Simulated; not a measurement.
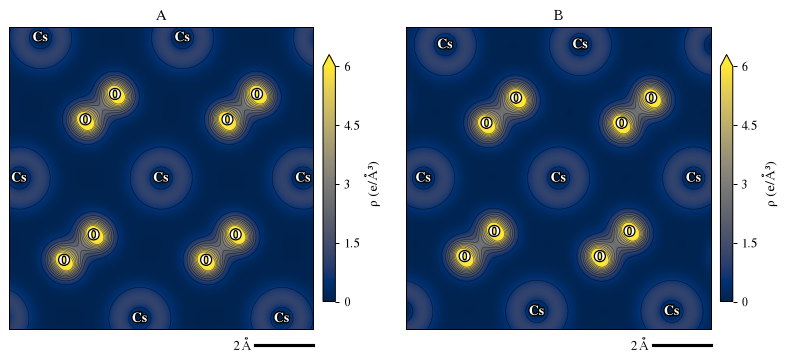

CsO₂. The valence electron density of two cells that differ in size and shape, on the (001) plane of each (indices in the axes of the calculation cell), at one length scale and on one colour scale: A has 25.1 Å³ an atom and B 21.5.

Computed with an electronic-structure code, DFT PBE, scalar-relativistic, plane waves, PAW.

Core electrons are frozen (PAW), and the valence fields are smoothed inside the atomic spheres.

What changes from the larger cell to the smaller?

From the larger cell to the smaller, Cs–O goes from 3.04 to 2.88 Å, and the density at its midpoint from 0.12 to 0.17 e/Å³; O–O goes from 1.34 to 1.34 Å; the pressure goes from −0.5 to 3.1 GPa.

Cost: of two timed runs behind this (PBE fixed-volume relaxation; inputs of 3 atoms), the shorter took 55 s of wall time and the longer 1.8 min, on one thread (processor not recorded). The program was a development build.
